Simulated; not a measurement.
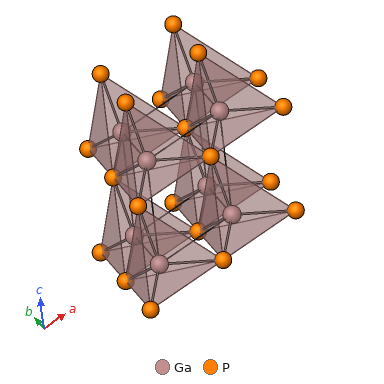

System: GaP, space group F-43m (No. 216). The picture shows the cell.

Structure:
```
CELL_PARAMETERS angstrom
0.00000 2.72525 2.72525
2.72525 0.00000 2.72525
2.72525 2.72525 0.00000
ATOMIC_POSITIONS crystal
Ga 0.00000 0.00000 0.00000
P 0.75000 0.75000 0.75000
```

Computed with an electronic-structure code: biaxial strain in the xy plane and strain along z of a crystal, fractional coordinates fixed, by plane-wave density functional theory with PAW datasets, free energies less that of the undisturbed cell, pressure positive in compression. Level: r2SCAN, no spin polarisation.

- wave cutoff: 500 eV
- k mesh: 8×8×8
- occupations: Gaussian
- smearing width: 0.05 eV
- k shift: (0, 0, 0) (mesh steps)
- start: as given

Describe the result: the map of the energy change and pressure over strain zz and strain xx = yy. The grid: strain zz −0.08, −0.04, 0, 0.04, 0.08 ; strain xx = yy −0.08, −0.04, 0, 0.04, 0.08.

At the origin the energy is lower than all eight neighbouring grid points, so a minimum lies at or close to the given structure. The energy change is least, 0 meV/atom, at strain zz of 0 and strain xx = yy of 0, and largest, 423 meV/atom, at strain zz of −0.08 and strain xx = yy of −0.08. Near the origin the softest direction lies along strain zz, turned by about 21° so that strain xx = yy takes the opposite sign; the curvature across the valley is 4.8 times that along it. The pressure is least, −11.99 GPa, at strain zz of 0.08 and strain xx = yy of 0.08, and largest, 37.60 GPa, at strain zz of −0.08 and strain xx = yy of −0.08.

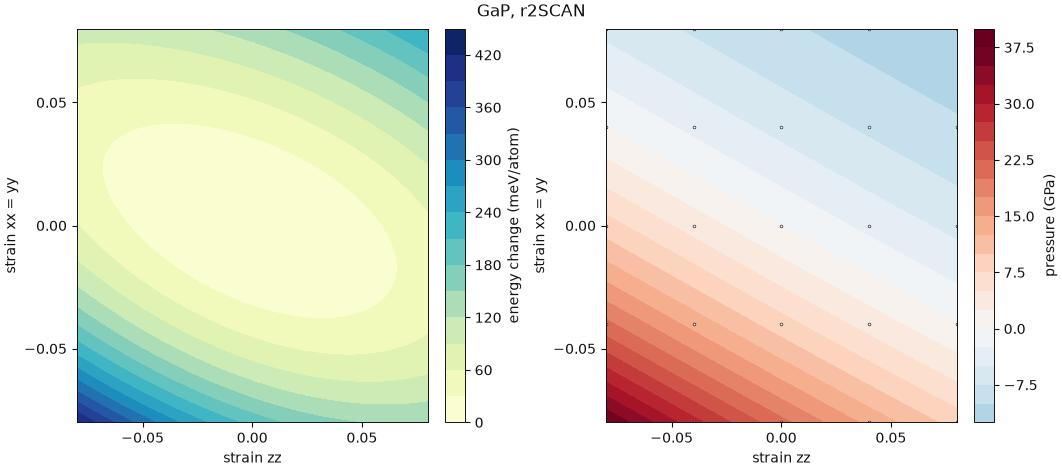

Limits of the calculation: reference crystal is not relaxed.

Cost: 25 of the runs behind this (r2SCAN single point; inputs of 2 atoms) took 3.7 to 11 s of wall time each (median 8 s), on one thread of AMD EPYC (Zen 3) or Arm Neoverse V2. Launch command: `dft run input.yaml --threads 1 --pin off --max-ram 2560MiB --backend cpu --events-out ev --progress --plain --runs-dir out`. The hosts were shared, so the times are rough. The program was a development build.
